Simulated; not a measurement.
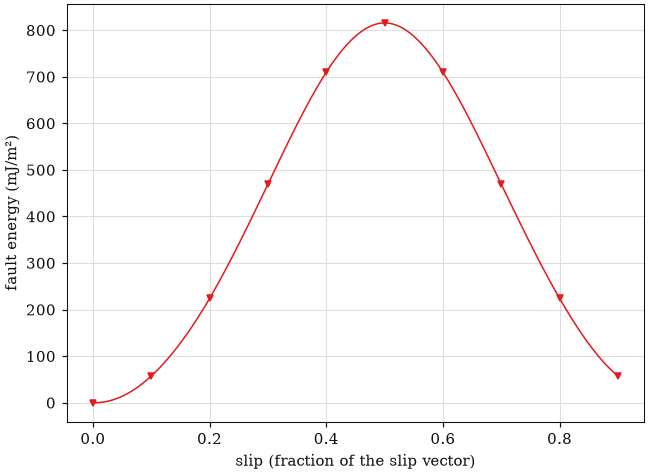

The plot gives the computed fault energy against slip for ZrS₃, space group P2_1/m (No. 11).

Starting cell:
```xyz
16
Lattice="0.0000 -3.6016 0.0000 -3.9357 0.0000 -9.0301 10.1602 0.0000 0.0241" Properties=species:S:1:pos:R:3 pbc="T T T"
Zr    1.8389   -0.9004   -3.1307
Zr    6.9190   -0.9004   -3.1187
Zr    4.3857   -2.7012   -5.8753
Zr   -0.6945   -2.7012   -5.8873
S     5.4274   -0.9004   -7.4271
S     0.3473   -0.9004   -7.4391
S     0.7971   -2.7012   -1.5789
S     5.8772   -2.7012   -1.5669
S     1.8432   -2.7012   -4.9980
S     6.9233   -2.7012   -4.9860
S     4.3813   -0.9004   -4.0080
S    -0.6988   -0.9004   -4.0200
S     2.8765   -2.7012   -1.5756
S     7.9566   -2.7012   -1.5635
S     3.3480   -0.9004   -7.4304
S    -1.7321   -0.9004   -7.4425
```

Calculation: rigid slide of a crystal across a plane by tilting cell vector c, one fault a cell, unrelaxed, by plane-wave density functional theory with PAW datasets, free energies less that of the undisturbed cell; scalar-relativistic. Level: PBEsol, no spin polarisation.

```tsv
setting	value
wave cutoff	420 eV
k mesh	7×3×3
occupations	Gaussian
smearing width	0.05 eV
k shift	(0, 0, 0) (mesh steps)
start	relaxed
height of the cut	0 (fraction of cell vector c)
slip vector	(1, 0) (multiples of cell vectors a and b)
```

The points at slip 0.6, 0.7, 0.8 and 0.9 follow from computed ones by symmetry.

### How high is the barrier to slip, and is there a metastable fault?

The highest fault energy among the points, a lower bound to the barrier to rigid slip along this vector, is 816 mJ/m² at slip 0.5; no local minimum, hence no metastable fault, shows among the points.

### What does the calculation give for the spacing at cut?

1.93 Å.

Keep in mind: odd k mesh can miss points on the zone edge.

The computed values:

| slip (fraction of the slip vector) | fault energy (mJ/m²) |
| --- | --- |
| 0.0 | 0.0 |
| 0.1 | 57.2 |
| 0.2 | 223.8 |
| 0.3 | 469.1 |
| 0.4 | 709.6 |
| 0.5 | 815.6 |
| 0.6 | 709.6 |
| 0.7 | 469.1 |
| 0.8 | 223.8 |
| 0.9 | 57.2 |

Time and hardware: 6 of the runs behind this (PBEsol single point; inputs of 16 atoms) took 19 to 24 s of wall time each (median 22 s), on 2 threads of Arm Neoverse V2. Launch command: `dft run input.yaml --threads 2 --pin off --max-ram 5120MiB --backend cpu --events-out ev --progress --plain --runs-dir out`. The hosts were shared, and the program was a development build.
